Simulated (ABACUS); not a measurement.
# Run report: PtTe2, single-point calculation (part 1 of 2)

PtTe2 (3 atoms in the cell), computed with Kohn-Sham DFT of a periodic cell, PBE, GBRV ultrasoft 1.5 PBE, no spin polarisation (ABACUS 3.10.1).

The structure derives from an entry of the Crystallography Open Database. It belongs to a series of runs on one base structure; here: pseudo_set = GBRV ultrasoft 1.5 PBE.

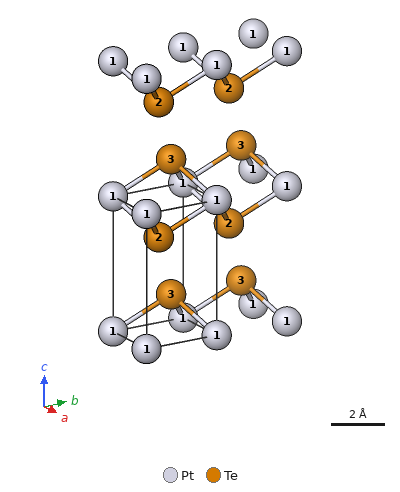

Fig. 1: The input geometry (ball-and-stick view of the cell of the calculation, repeated 1 × 2 × 2, seen slightly off an axis; atoms are numbered from 1 in the order of the input). An atom can appear more than once, as a periodic image.

## Input
```
INPUT_PARAMETERS
suffix              Te2Pt
calculation         scf
basis_type          pw
pseudo_dir          ./
symmetry            1
dft_functional      pbe
ecutwfc             40
pseudo_rcut         10
nspin               1
nbands              18
ks_solver           dav
smearing_method     fd
smearing_sigma      0.00367493
scf_thr             1e-08
scf_nmax            100
mixing_type         broyden
mixing_beta         0.7
cal_force           1
cal_stress          1
ecutrho             320
out_chg             1
out_pot             2
out_elf             0
kpar                4
```

## File STRU
```
ATOMIC_SPECIES
Pt 195.0840 pt_pbe_v1.4.uspp.F.UPF
Te 127.6000 te_pbe_v1.uspp.F.UPF

LATTICE_CONSTANT
1.8897261246

LATTICE_VECTORS
4.0100000000 0.0000000000 0.0000000000
-2.0050000000 3.4727618692 0.0000000000
0.0000000000 0.0000000000 5.2010000000

ATOMIC_POSITIONS
Direct

Pt
0.0
1
0.0000000000 0.0000000000 0.0000000000 1 1 1

Te
0.0
2
0.6666666667 0.3333333333 0.7500000000 1 1 1
0.3333333333 0.6666666667 0.2500000000 1 1 1
```

## File KPT
```
K_POINTS
0
Gamma
6 6 4 0 0 0
```

Run as:
```bash
OMP_NUM_THREADS=1 mpirun -np 4 abacus > log
```

## Log
```
ABACUS v3.10.1

               Atomic-orbital Based Ab-initio Computation at UStc

 ------------------------------------------------------------------------------------

 READING GENERAL INFORMATION
                           global_out_dir = OUT.Te2Pt/
                           global_in_card = INPUT
                               pseudo_dir = ./
                              orbital_dir =
                                    DSIZE = 4
                                    GSIZE = 1

 READING UNITCELL INFORMATION
                                    ntype = 2
                  lattice constant (Bohr) = 1.88973
              lattice constant (Angstrom) = 1

 READING ATOM TYPE 1
                               atom label = Pt
                      L=0, number of zeta = 1
                      L=1, number of zeta = 1
                      L=2, number of zeta = 1
             number of atom for this type = 1

 READING ATOM TYPE 2
                               atom label = Te
                      L=0, number of zeta = 1
                      L=1, number of zeta = 1
                      L=2, number of zeta = 1
             number of atom for this type = 2

                        TOTAL ATOM NUMBER = 3
DIRECT COORDINATES
    atom                   x                   y                   z     mag                  vx                  vy                  vz
taud_Pt1            0.0000000000        0.0000000000        0.0000000000  0.0000        0.0000000000        0.0000000000        0.0000000000
taud_Te1            0.6666666667        0.3333333333        0.7500000000  0.0000        0.0000000000        0.0000000000        0.0000000000
taud_Te2            0.3333333333        0.6666666667        0.2500000000  0.0000        0.0000000000        0.0000000000        0.0000000000

                          Volume (Bohr^3) = 488.768
                             Volume (A^3) = 72.4279

 Lattice vectors: (Cartesian coordinate: in unit of a_0)
                +4.01                  +0                  +0
               -2.005            +3.47276                  +0
                   +0                  +0              +5.201
 Reciprocal vectors: (Cartesian coordinate: in unit of 2 pi/a_0)
            +0.249377           +0.143978                  -0
                   -0           +0.287955                  -0
                   +0                  -0           +0.192271
 The esolver type has been set to : ksdft_pw

                PAO radial cut off (Bohr) = 10

 Read in pseudopotential file is pt_pbe_v1.4.uspp.F.UPF
                     pseudopotential type = US
          exchange-correlation functional = PBE
                 nonlocal core correction = 1
                        valence electrons = 16
                                     lmax = 2
                           number of zeta = 4
                     number of projectors = 6
                           L of projector = 0
                           L of projector = 0
                           L of projector = 1
                           L of projector = 1
                           L of projector = 2
                           L of projector = 2
                PAO radial cut off (Bohr) = 10

 Read in pseudopotential file is te_pbe_v1.uspp.F.UPF
                     pseudopotential type = US
          exchange-correlation functional = PBE
                 nonlocal core correction = 1
                        valence electrons = 6
                                     lmax = 2
                           number of zeta = 2
                     number of projectors = 5
                           L of projector = 0
                           L of projector = 0
                           L of projector = 1
                           L of projector = 1
                           L of projector = 2
     initial pseudo atomic orbital number = 20

 SETUP THE ELECTRONS NUMBER
            electron number of element Pt = 16
      total electron number of element Pt = 16
            electron number of element Te = 6
      total electron number of element Te = 12
            AUTOSET number of electrons:  = 28
                           occupied bands = 14
                                   NBANDS = 18
                                   NLOCAL = 27

%%%%%%%%%%%%%%%%%%%%%%%%%%%%%%%%%%%%%%%%%%%%%%%%%%%%%%%%%%%%%%%%%%%%%%%%%%%%%%%%%%%%%%%%%%%%%%%%%%%%%%%%%%
 Warning: the number of valence electrons in pseudopotential > 10 for Pt: [Xe] 4f14 5d9 6s1
 Pseudopotentials with additional electrons can yield (more) accurate outcomes, but may be less efficient.
 If you're confident that your chosen pseudopotential is appropriate, you can safely ignore this warning.
%%%%%%%%%%%%%%%%%%%%%%%%%%%%%%%%%%%%%%%%%%%%%%%%%%%%%%%%%%%%%%%%%%%%%%%%%%%%%%%%%%%%%%%%%%%%%%%%%%%%%%%%%%

 SETUP THE PLANE WAVE BASIS
 energy cutoff for charge/potential (unit:Ry) = 160
            fft grid for charge/potential = [ 32, 32, 40 ]
                        fft grid division = [ 1, 1, 1 ]
        big fft grid for charge/potential = [ 45, 45, 60 ]
                                     nbxx = 121500
                                     nrxx = 40960

 SETUP PLANE WAVES FOR CHARGE/POTENTIAL
                    number of plane waves = 16671
                         number of sticks = 637

 PARALLEL PW FOR CHARGE/POTENTIAL
     PROC   COLUMNS(POT)             PW
        1            637          16671
 --------------- sum -------------------
        1            637          16671
                            number of |g| = 843
                                  max |g| = 14.4399
                                  min |g| = 0

 energy cutoff for dense charge/potential (unit:Ry) = 320
      fft grid for dense charge/potential = [ 45, 45, 60 ]
                                     nrxx = 121500

 SETUP PLANE WAVES FOR dense CHARGE/POTENTIAL
                    number of plane waves = 47359
                         number of sticks = 1273

 PARALLEL PW FOR dense CHARGE/POTENTIAL
     PROC   COLUMNS(POT)             PW
        1           1273          47359
 --------------- sum -------------------
        1           1273          47359
                            number of |g| = 2153
                                  max |g| = 28.9426
                                  min |g| = 0

----------- Double Check Mixing Parameters Begin ------------
mixing_type: broyden
mixing_beta: 0.7
mixing_gg0: 1
mixing_gg0_min: 0.1
mixing_ndim: 8
----------- Double Check Mixing Parameters End ------------

 LATTICE VECTORS: (CARTESIAN COORDINATE: IN UNIT OF A0)
                +4.01                  +0                  +0
               -2.005            +3.47276                  +0
                   +0                  +0              +5.201
                       right hand lattice = 1
                                   NORM_A = 4.01
                                   NORM_B = 4.01
                                   NORM_C = 5.201
                           ALPHA (DEGREE) = 90
                           BETA  (DEGREE) = 90
                           GAMMA (DEGREE) = 120

 The lattice vectors have been changed (STRU_SIMPLE.cif)

(for optimal symmetric configuration:)
                             BRAVAIS TYPE = 4
                     BRAVAIS LATTICE NAME = 04. Hexagonal cell
                                    ibrav = 4
                                    IBRAV = 4
                                  BRAVAIS = HEXAGONAL CELL
                       LATTICE CONSTANT A = 4.01
                                C/A RATIO = 1.29701
Original cell was already a primitive cell.
                        ROTATION MATRICES = 24
              PURE POINT GROUP OPERATIONS = 12
                   SPACE GROUP OPERATIONS = 12
                                       C2 = 3
                                       C3 = 2
                                       C4 = 0
                                       C6 = 0
                                       S1 = 3
                                       S3 = 0
                                       S4 = 0
                                       S6 = 2
                              POINT GROUP = D_3d
                                       C2 = 3
                                       C3 = 2
                                       C4 = 0
                                       C6 = 0
                                       S1 = 3
                                       S3 = 0
                                       S4 = 0
                                       S6 = 2
               POINT GROUP IN SPACE GROUP = D_3d

 SETUP K-POINTS
                                    nspin = 1
                   Input type of k points = Monkhorst-Pack(Gamma)
                                   nkstot = 144
                       right hand lattice = 1
(for reciprocal lattice: )
                             BRAVAIS TYPE = 4
                     BRAVAIS LATTICE NAME = 04. Hexagonal cell
                                    ibrav = 4
                       right hand lattice = 1
(for k-lattice: )
                             BRAVAIS TYPE = 4
                     BRAVAIS LATTICE NAME = 04. Hexagonal cell
                                    ibrav = 4
                       right hand lattice = 1
                        ROTATION MATRICES = 24
                               nkstot_ibz = 24
K-POINTS REDUCTION ACCORDING TO SYMMETRY
     IBZ    DIRECT_X    DIRECT_Y    DIRECT_Z  WEIGHT  ibz2bz
       1  0.00000000  0.00000000  0.00000000  0.0069       0
       2 -0.16666667  0.16666667  0.00000000  0.0417       1
       3 -0.33333333  0.33333333  0.00000000  0.0417       2
       4  0.50000000  0.50000000  0.00000000  0.0208       3
       5 -0.16666667  0.33333333  0.00000000  0.0417       7
       6  0.50000000  0.33333333  0.00000000  0.0833       8
       7  0.33333333  0.33333333  0.00000000  0.0139      14
       8  0.00000000  0.00000000  0.25000000  0.0139      36
       9 -0.16666667  0.16666667  0.25000000  0.0417      37
      10 -0.33333333  0.33333333  0.25000000  0.0417      38
      11  0.50000000  0.50000000  0.25000000  0.0417      39
      12  0.33333333 -0.33333333  0.25000000  0.0417      40
      13  0.16666667 -0.16666667  0.25000000  0.0417      41
      14 -0.16666667  0.33333333  0.25000000  0.0833      43
      15  0.50000000  0.33333333  0.25000000  0.0833      44
      16  0.33333333  0.50000000  0.25000000  0.0833      45
      17  0.33333333  0.33333333  0.25000000  0.0278      50
      18  0.00000000  0.00000000  0.50000000  0.0069      72
      19 -0.16666667  0.16666667  0.50000000  0.0417      73
      20 -0.33333333  0.33333333  0.50000000  0.0417      74
      21  0.50000000  0.50000000  0.50000000  0.0208      75
      22 -0.16666667  0.33333333  0.50000000  0.0417      79
      23  0.50000000  0.33333333  0.50000000  0.0833      80
      24  0.33333333  0.33333333  0.50000000  0.0139      86

                               nkstot now = 24
[... K-POINTS DIRECT COORDINATES: 24 rows ...]

           k-point number in this process = 6
       minimum distributed K point number = 6
[... stars of the k points ...]

[... K-POINTS CARTESIAN COORDINATES: 6 rows ...]

[... K-POINTS DIRECT COORDINATES: 6 rows ...]

 SETUP PLANE WAVES FOR WAVE FUNCTIONS
     energy cutoff for wavefunc (unit:Ry) = 40
              fft grid for wave functions = [ 32, 32, 40 ]
                    number of plane waves = 3005
                         number of sticks = 199

 PARALLEL PW FOR WAVE FUNCTIONS
     PROC   COLUMNS(POT)             PW
        1            199           3005
 --------------- sum -------------------
        1            199           3005

 SETUP NONLOCAL PSEUDOPOTENTIALS IN PLANE WAVE BASIS
 Pt non-local projectors:
 projector 1 L=0
 projector 2 L=0
 projector 3 L=1
 projector 4 L=1
 projector 5 L=2
 projector 6 L=2
 Te non-local projectors:
 projector 1 L=0
 projector 2 L=0
 projector 3 L=1
 projector 4 L=1
 projector 5 L=2
      TOTAL NUMBER OF NONLOCAL PROJECTORS = 44

 Init Non-Local PseudoPotential table :
 Init Non-Local-Pseudopotential done.

                                     npwx = 2125

 Make real space PAO into reciprocal space.
       max mesh points in Pseudopotential = 821
     dq(describe PAO in reciprocal space) = 0.01
                                    max q = 763

 number of pseudo atomic orbitals for Pt is 4
WARNING: norm of atomic wavefunction # 3 of atomic type Pt is 0.999984, renormalized
WARNING: norm of atomic wavefunction # 4 of atomic type Pt is 0.997102, renormalized
```
